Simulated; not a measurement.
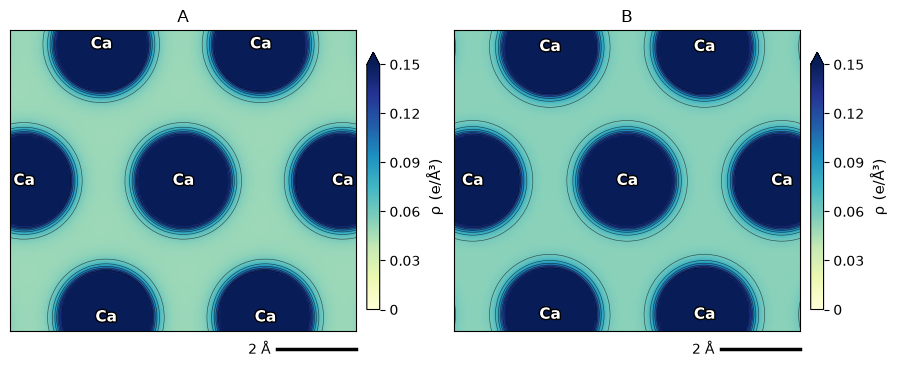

Ca. The valence electron density of two cells that differ in size and shape, on the (010) plane of each (indices in the axes of the calculation cell), at one length scale and on one colour scale; one has 41.7 and the other 44.9 Å³ an atom.

All numbers below come from an electronic-structure code, DFT PBEsol, scalar-relativistic, plane waves, PAW.

In a PAW calculation such maps are meaningful between the atoms, not at the nuclei.

Which is the denser cell? Describe the effect of the change.

Panel B is the smaller cell, by 7 % in volume. From the larger cell to the smaller, the shortest Ca–Ca contact goes from 3.95 to 3.89 Å, and the density at its midpoint from 0.05 to 0.05 e/Å³; the pressure goes from −1.6 to −0.5 GPa.

Of two timed runs behind this (PBEsol single point), the shorter needed 3.4 s of wall time and the longer 9.4 s, on one thread of Arm Neoverse V1. The hosts were shared, and the program was a development build.
